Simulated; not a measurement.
## Ti₆O: geometry relaxation (part 1 of 2)

Ti₆O (slab, 7 atoms in the cell), computed with DFT PBEsol, scalar-relativistic, plane waves, PAW, PAW set soft_1, no spin polarisation.

The structure derives from an entry of the Crystallography Open Database. The input holds or restrains some coordinates. Figures and captions count atoms from 1; the log counts them from 0 in places.

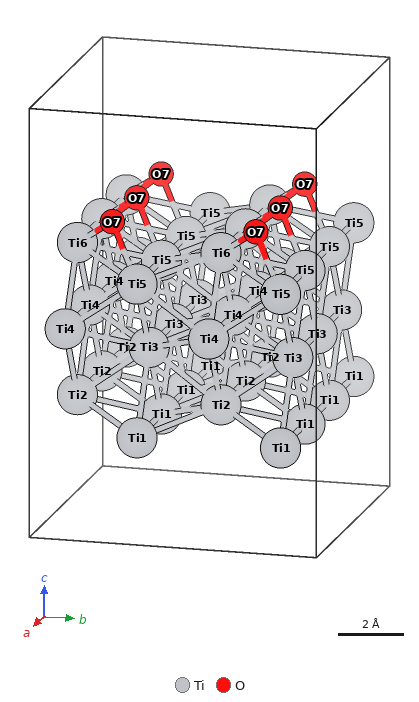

**Figure 1.** The starting structure (ball-and-stick view of the 3 × 2 repeat of the cell, with the vacuum cut short, seen slightly off an axis; atoms are numbered from 1 in the order of the input). An atom can appear more than once, as a periodic image.

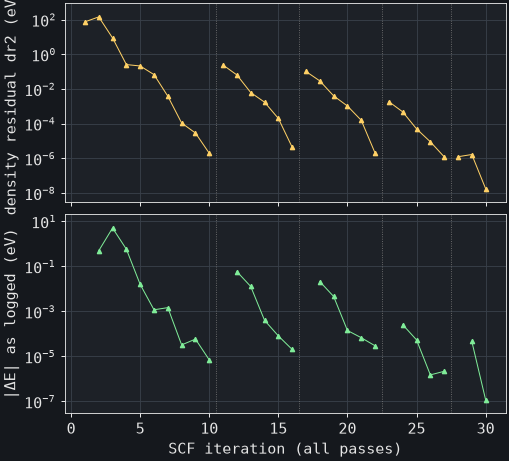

**Figure 2.** Convergence of the self-consistent field: density residual dr2 and size of the energy change against the SCF iteration. The dotted lines part the SCF passes of the relaxation: geometry steps, rejected trials and re-solves on a re-selected basis. The 5 passes take 3 to 10 iterations each, 30 in all.

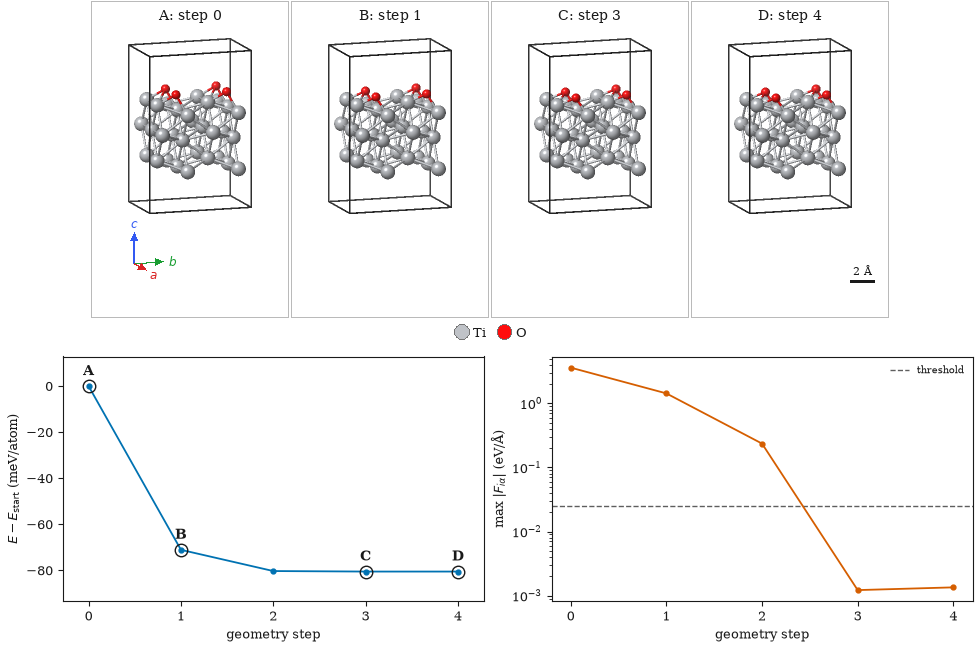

**Figure 3.** Frames of the restrained relaxation (ball-and-stick view of the 2 × 2 repeat of the cell, with the vacuum cut short, seen slightly off an axis) above the curves, on which the letters mark them (the first geometry is step 0 here and step 1 in the log).

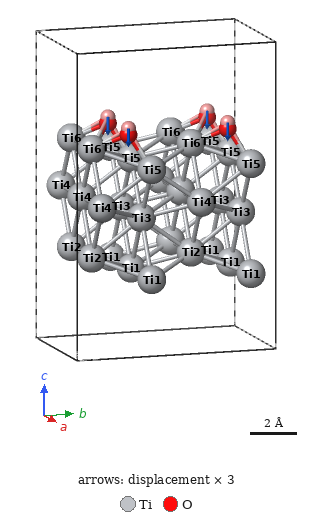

**Figure 4.** Start (faint) and end (solid) with the displacements as blue arrows, magnified 3 times (ball-and-stick view of the 2 × 2 repeat of the cell, with the vacuum cut short, seen slightly off an axis). After 4 geometry steps the energy has fallen by 80.5 meV per atom. The largest force component left free by the constraints goes from 3.6 to 0.0013 eV/Å. The largest move is that of O7, 0.28 Å. Ti stays in place. The cell doesn't change. Distances before and after: Ti5–O7 2.084 → 1.847 Å, Ti6–O7 1.968 → 1.838 Å. Among the angles that change: Ti5–O7–Ti6 88.4° → 100.2°, Ti5–O7–Ti6 73.7° → 80.0°, Ti6–O7–Ti6 77.9° → 82.8°. (Atoms are counted from 1 in the order of the input.)

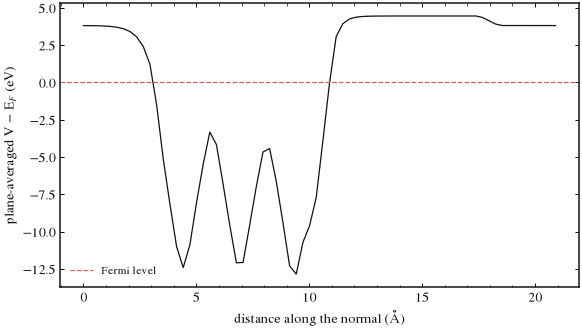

**Figure 5.** Plane average of the electrostatic potential energy of an electron across the cell, from the Fermi level. The vacuum level lies 4.46 eV above the Fermi level on the upper side and 3.82 eV on the lower.

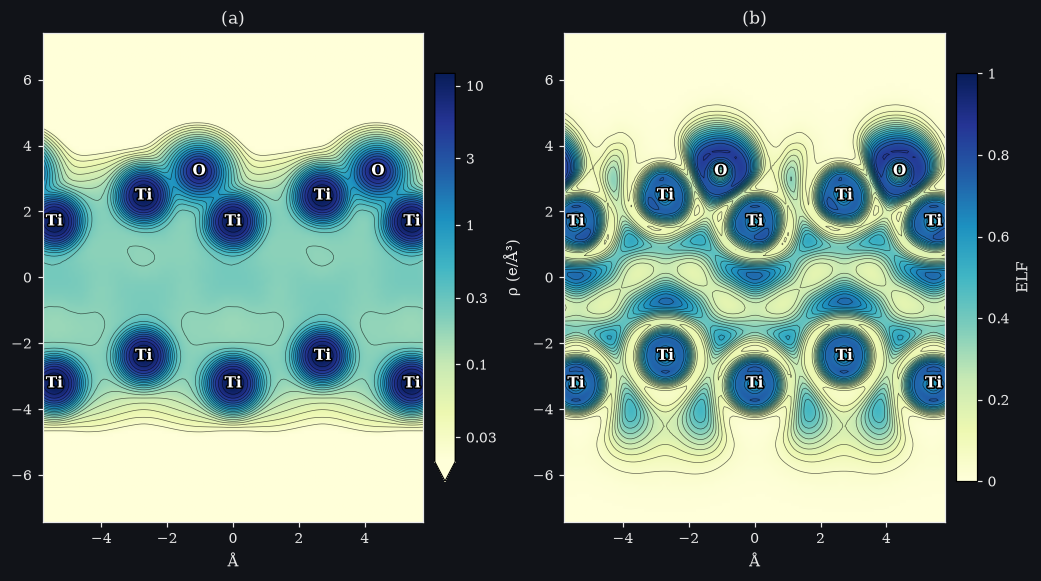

**Figure 6.** (a) valence pseudo-density; (b) ELF on the (11̄0) plane of the calculation cell, a cut from vacuum to vacuum. The section cuts through Ti and O sites. Ti–O (1.84 Å): ρ is about 0.99 e/Å³ halfway; the ELF is about 0.25 at the midpoint (no shared pair; the contact is polar). Ti–Ti (2.84 Å): the density is about 0.21 e/Å³ at the midpoint; the ELF is about 0.25 at the midpoint; no localised pair between them. The density dies away to nearly zero in the vacuum. The strong features right at Ti lie inside the PAW spheres (semicore, d or f shells) and say nothing about bonding. The plotted fields are those of the smooth pseudo-waves, so they aren't physical inside the PAW spheres.

These pictures come from the run below.

## Input
```yaml
crystal:
  lattice:
    - [2.8999670177, 0.0, 0.0]
    - [0.0, 4.5905806278, 0.0]
    - [0.0, 0.0, 21.2062529549]
  atoms:
    - { symbol: Ti, position: [0.0, 0.75, 0.1886236106] }
    - { symbol: Ti, position: [0.5, 0.25, 0.2281000977] }
    - { symbol: Ti, position: [0.5, 0.75, 0.3070530716] }
    - { symbol: Ti, position: [0.0, 0.25, 0.3454090437] }
    - { symbol: Ti, position: [0.0, 0.75, 0.4205530428] }
    - { symbol: Ti, position: [0.5, 0.25, 0.4577071195] }
    - { symbol: O, position: [0.8333333333, 0.55, 0.5058061402] }
basis:
  ecutwfc: 420
kpoints:
  mp_grid: { grid: [9, 6, 1] }
hamiltonian:
  xc: pbesol
  pseudopotentials: { kind: paw, paw: { folder: soft_1 } }
scf:
  occupations: { method: gaussian, width: 0.1 }
output:
  forces: true
  eigenvalues: true
  write_density: true
  write_potential: true
  elf: true
  volumetric_format: npy
relax:
  adjacent_minimum: "off"
  f_tol: 0.025
  max_steps: 16
  constraints: [{ sites: [0, 1, 2, 3, 4, 5] }, { sites: [6], fix: xy }]
efield:
  axis: 3
  dipole_correction: true
  ramp_width: 0.04
```

Launch command:
```bash
dft run input.yaml --threads 2 --pin off --max-ram 6144MiB --backend cpu --events-out ev --progress --plain --runs-dir out
```

## Log
```
Warning: [file] the record states the generating functional pbe (its physics header spells it `PBE`), which answers neither for hamiltonian.xc's functional nor for the pbesol family's — results may be inconsistent (PPs are generated against a specific XC)
Warning: [file] the record states the generating functional pbe (its physics header spells it `PBE`), which answers neither for hamiltonian.xc's functional nor for the pbesol family's — results may be inconsistent (PPs are generated against a specific XC)
Engine: dft, aarch64-unknown-linux-gnu
Pseudopotentials: kind: paw
Pseudopotential: Ti, paw, valence charge 12, recommended cutoff 420 eV (normal), [file]
Pseudopotential: O, paw, valence charge 6, recommended cutoff 420 eV (normal), [file]
Functional definition: PBEsol
  exchange = pbesol_x
  correlation = pbesol_c
Crystal: 7 atoms, lattice volume = 282.309 Å³
Basis set: ecut = 420 eV, 5481 PW (Γ), exchange–correlation on 40×64×288 points (8 copies of the dense FFT grid, shifted against one another)
Bands: 47, of which v1, the nominal top of the filled ones, is band 39 counted from 1 (38 counted from 0)
Symmetry: 1 space group operations
Space group: P1 (ITA 1), of the structure as read, at distance tolerance 6.6e-5 Å
k-points: 28 of 54 (time reversal used)
Non-local potential: Ti, projectors of the file, l = 0: 3, l = 1: 2, l = 2: 3, l = 3: 1
Non-local potential: O, projectors of the file, l = 0: 2, l = 1: 2, l = 2: 1
PAW form: soft (Blöchl's): semilocal exchange-correlation on the pseudo side does not see the compensation charge
PAW frozen core: Ti, regenerated for the run's functional, and the local potential with it (the file was generated under x = pbe(κ = 0.804, μ = 0.2195149727645171), c = pbe(β = 0.06672455060314922))
PAW frozen core: O, regenerated for the run's functional, and the local potential with it (the file was generated under x = pbe(κ = 0.804, μ = 0.2195149727645171), c = pbe(β = 0.06672455060314922))
PAW one-centre angular grid: Ti, 590 points (default); XC on 64 Gauss nodes
PAW one-centre angular grid: O, 110 points (default); XC on 64 Gauss nodes
Initial density: superposition of atomic densities (neutral atoms: chi_scale 0, normalization atom)
Initial wavefunctions: pseudopotential atomic-orbital guess
Functional: x = pbesol(κ = 0.804, μ = 0.12345679012345678), c = pbesol(β = 0.046)
SCF iter   1: F=—  HF=-15408.291251 eV  |F-HF|=—  |Δ(HF+E_count)|=         —  Δρ=6.88e-2  dr2=7.33e1  ethr=3.10e-3  p=-0.000 e·Å  D=-5.42e-7 V/Å  ΔV_dip=0.00 eV  dr2_dipole=8.88e0  V_vac-E_F(+/−)=8.39/8.39 eV  ⟨swp⟩=9.8  Hψ=6934  notcnv=0
efield: sawtooth ramp at fractional position 0.8272 (placed from the atoms, in the widest stretch of the axis that holds none; the zero of the levels goes with the place), width 0.0400; the density the first Hamiltonian is built on has a dipole p = -0.000 e·Å; the dipole correction subtracts the counter field D = -5.42e-7 V/Å, which shifts the + side's vacuum level by +0.00 eV against the − side's; the planar-averaged density in the ramp window peaks in size at 1.6e-6 e/Å³
preconditioner: auto → LDOS  [metal: Δε(μ)=0.003 eV  Ē_g=3.336 eV  σ=0.100 eV  W_gap=0.02  n_scr=42 (ndim 8)  ℏωp=11.7 eV  f_vac=0.531  D(μ)=8.72/eV (n_scr^D=54)  β→1.0]
SCF iter   2: F=—  HF=-15407.800675 eV  |F-HF|=—  |Δ(HF+E_count)|=   4.91e-1  Δρ=8.25e-2  dr2=1.42e2  ethr=3.10e-3  p=-0.354 e·Å  D=-2.27e-1 V/Å  ΔV_dip=4.81 eV  dr2_dipole=4.90e1  V_vac-E_F(+/−)=5.03/0.21 eV  ⟨swp⟩=9.1  Hψ=5649  notcnv=0  defer=47  recentre
SCF iter   3: F=—  HF=-15402.782083 eV  |F-HF|=—  |Δ(HF+E_count)|=    5.02e0  Δρ=2.34e-2  dr2=8.63e0  ethr=3.10e-3  p=-0.033 e·Å  D=-2.13e-2 V/Å  ΔV_dip=0.45 eV  dr2_dipole=2.02e0  V_vac-E_F(+/−)=6.32/5.87 eV  ⟨swp⟩=9.2  Hψ=5102  notcnv=0  defer=39
SCF iter   4: F=—  HF=-15402.208855 eV  |F-HF|=—  |Δ(HF+E_count)|=   5.73e-1  Δρ=5.77e-3  dr2=2.53e-1  ethr=3.10e-3  p=-0.097 e·Å  D=-6.24e-2 V/Å  ΔV_dip=1.32 eV  dr2_dipole=4.06e-2  V_vac-E_F(+/−)=5.83/4.51 eV  ⟨swp⟩=4.7  Hψ=2513  notcnv=0  defer=30
SCF iter   5: F=—  HF=-15402.193236 eV  |F-HF|=—  |Δ(HF+E_count)|=   1.56e-2  Δρ=2.82e-3  dr2=2.10e-1  ethr=3.24e-4  p=-0.133 e·Å  D=-8.53e-2 V/Å  ΔV_dip=1.81 eV  dr2_dipole=7.63e-2  V_vac-E_F(+/−)=5.76/3.95 eV  ⟨swp⟩=4.1  Hψ=2205  notcnv=0  defer=32
SCF iter   6: F=—  HF=-15402.192064 eV  |F-HF|=—  |Δ(HF+E_count)|=   1.17e-3  Δρ=1.79e-3  dr2=6.66e-2  ethr=2.69e-4  p=-0.138 e·Å  D=-8.86e-2 V/Å  ΔV_dip=1.88 eV  dr2_dipole=2.64e-2  V_vac-E_F(+/−)=5.73/3.85 eV  ⟨swp⟩=2.0  Hψ=1527  notcnv=0  defer=27
SCF iter   7: F=—  HF=-15402.190608 eV  |F-HF|=—  |Δ(HF+E_count)|=   1.46e-3  Δρ=6.34e-4  dr2=3.79e-3  ethr=8.54e-5  p=-0.138 e·Å  D=-8.87e-2 V/Å  ΔV_dip=1.88 eV  dr2_dipole=1.11e-3  V_vac-E_F(+/−)=5.72/3.84 eV  ⟨swp⟩=2.1  Hψ=1512  notcnv=0  defer=26
SCF iter   8: F=—  HF=-15402.190640 eV  |F-HF|=—  |Δ(HF+E_count)|=   3.22e-5  Δρ=1.50e-4  dr2=1.08e-4  ethr=4.85e-6  p=-0.137 e·Å  D=-8.76e-2 V/Å  ΔV_dip=1.86 eV  dr2_dipole=9.00e-6  V_vac-E_F(+/−)=5.71/3.86 eV  ⟨swp⟩=2.4  Hψ=1780  notcnv=0  defer=25
SCF iter   9: F=—  HF=-15402.190698 eV  |F-HF|=—  |Δ(HF+E_count)|=   5.84e-5  Δρ=5.63e-5  dr2=2.86e-5  ethr=1.39e-7  p=-0.137 e·Å  D=-8.81e-2 V/Å  ΔV_dip=1.87 eV  dr2_dipole=1.10e-5  V_vac-E_F(+/−)=5.72/3.85 eV  ⟨swp⟩=2.9  Hψ=1902  notcnv=0  defer=24
SCF iter  10: F=-15402.190706 eV  HF=-15402.190705 eV  |F-HF|=7.68e-7  |Δ(HF+E_count)|=   6.94e-6  Δρ=2.13e-5  dr2=1.94e-6  ethr=2.00e-8  p=-0.138 e·Å  D=-8.86e-2 V/Å  ΔV_dip=1.88 eV  dr2_dipole=5.08e-7  V_vac-E_F(+/−)=5.71/3.83 eV  ⟨swp⟩=30.8  Hψ=16337  notcnv=0
SCF 1 converged in 10 iterations: F = -15402.190706 eV  dr2 = 1.94e-6
  greatest PAW one-centre occupation: 0.999 electrons in one spin orbital (limit 2), on the Ti atom at site 1 (counted from 0), in its partial waves of l = 0
relax step   1: F+E_penalty+E_count = -15402.19070600 eV  Δ(F+E_penalty+E_count) = +0.000e0 eV  max|allowed force component| = 3.609e0 eV/Å  Δτ_max = 0.0000 Å  (10 SCF iters, dr2 threshold 1.56e-5 eV, accepted)
Initial density: handed on by an earlier stage of this run
Initial wavefunctions: those handed on with the density
iter 1 solved again at ethr=3.30e-4 eV; its pass at ethr=3.10e-3 eV (dr2=2.57e-1 eV) is discarded
SCF iter   1: F=—  HF=-15402.758907 eV  |F-HF|=—  |Δ(HF+E_count)|=         —  Δρ=7.08e-3  dr2=2.37e-1  ethr=3.30e-4  p=-0.138 e·Å  D=-8.86e-2 V/Å  ΔV_dip=1.88 eV  dr2_dipole=3.75e-2  V_vac-E_F(+/−)=5.71/3.83 eV  ⟨swp⟩=2.0  Hψ=4438  notcnv=0  defer=19
efield: sawtooth ramp at fractional position 0.8272 (handed on by an earlier solve), width 0.0400; the density the first Hamiltonian is built on has a dipole p = -0.138 e·Å; the dipole correction subtracts the counter field D = -8.86e-2 V/Å, which shifts the + side's vacuum level by +1.88 eV against the − side's; the planar-averaged density in the ramp window peaks in size at 2.6e-6 e/Å³
preconditioner: auto → LDOS  [metal: Δε(μ)=0.034 eV  Ē_g=2.824 eV  σ=0.100 eV  W_gap=0.19  n_scr=42 (ndim 8)  ℏωp=11.7 eV  f_vac=0.557  D(μ)=10.66/eV (n_scr^D=76)  β→1.0]
SCF iter   2: F=—  HF=-15402.701029 eV  |F-HF|=—  |Δ(HF+E_count)|=   5.79e-2  Δρ=4.39e-3  dr2=6.36e-2  ethr=3.04e-4  p=-0.061 e·Å  D=-3.90e-2 V/Å  ΔV_dip=0.83 eV  dr2_dipole=2.92e-3  V_vac-E_F(+/−)=4.65/3.83 eV  ⟨swp⟩=3.0  Hψ=2309  notcnv=0  defer=19
SCF iter   3: F=—  HF=-15402.688319 eV  |F-HF|=—  |Δ(HF+E_count)|=   1.27e-2  Δρ=9.83e-4  dr2=6.17e-3  ethr=8.16e-5  p=-0.079 e·Å  D=-5.06e-2 V/Å  ΔV_dip=1.07 eV  dr2_dipole=7.92e-4  V_vac-E_F(+/−)=4.90/3.83 eV  ⟨swp⟩=3.0  Hψ=2279  notcnv=0  defer=19
SCF iter   4: F=—  HF=-15402.687921 eV  |F-HF|=—  |Δ(HF+E_count)|=   3.98e-4  Δρ=3.61e-4  dr2=1.72e-3  ethr=7.91e-6  p=-0.076 e·Å  D=-4.89e-2 V/Å  ΔV_dip=1.04 eV  dr2_dipole=4.44e-4  V_vac-E_F(+/−)=4.86/3.83 eV  ⟨swp⟩=2.2  Hψ=2149  notcnv=0  defer=18
SCF iter   5: F=—  HF=-15402.688002 eV  |F-HF|=—  |Δ(HF+E_count)|=   8.09e-5  Δρ=1.87e-4  dr2=1.98e-4  ethr=2.21e-6  p=-0.075 e·Å  D=-4.83e-2 V/Å  ΔV_dip=1.02 eV  dr2_dipole=5.79e-6  V_vac-E_F(+/−)=4.85/3.82 eV  ⟨swp⟩=2.0  Hψ=1699  notcnv=0  defer=18
SCF iter   6: F=-15402.687983 eV  HF=-15402.687982 eV  |F-HF|=7.91e-7  |Δ(HF+E_count)|=   2.02e-5  Δρ=3.44e-5  dr2=4.34e-6  ethr=1.28e-7  p=-0.075 e·Å  D=-4.80e-2 V/Å  ΔV_dip=1.02 eV  dr2_dipole=5.43e-8  V_vac-E_F(+/−)=4.84/3.82 eV  ⟨swp⟩=21.6  Hψ=13909  notcnv=0
SCF 2 converged in 6 iterations: F = -15402.687983 eV  dr2 = 4.34e-6
  Residual-converged pass: ⟨swp⟩=1.0  Hψ=1428  notcnv=0  max |occ|·‖R‖ = 7.0e-9 eV (tolerance 1.0e-8 eV)  dr2=4.34e-6  dr2_onsite=2.29e-7  max |Δocc| = 6.1e-11
  greatest PAW one-centre occupation: 0.999 electrons in one spin orbital (limit 2), on the Ti atom at site 3 (counted from 0), in its partial waves of l = 0
relax step   2: F+E_penalty+E_count = -15402.68798267 eV  Δ(F+E_penalty+E_count) = -4.973e-1 eV  max|allowed force component| = 1.430e0 eV/Å  Δτ_max = 0.1906 Å  (6 SCF iters, dr2 threshold 1.00e-4 eV, accepted)
```

Timing: the PBEsol relaxation behind this (7 atoms in its input) needed 2 min on 2 threads of Arm Neoverse V1, with a peak memory of 0.64 GiB. The host was shared with other jobs. The program was a development build.
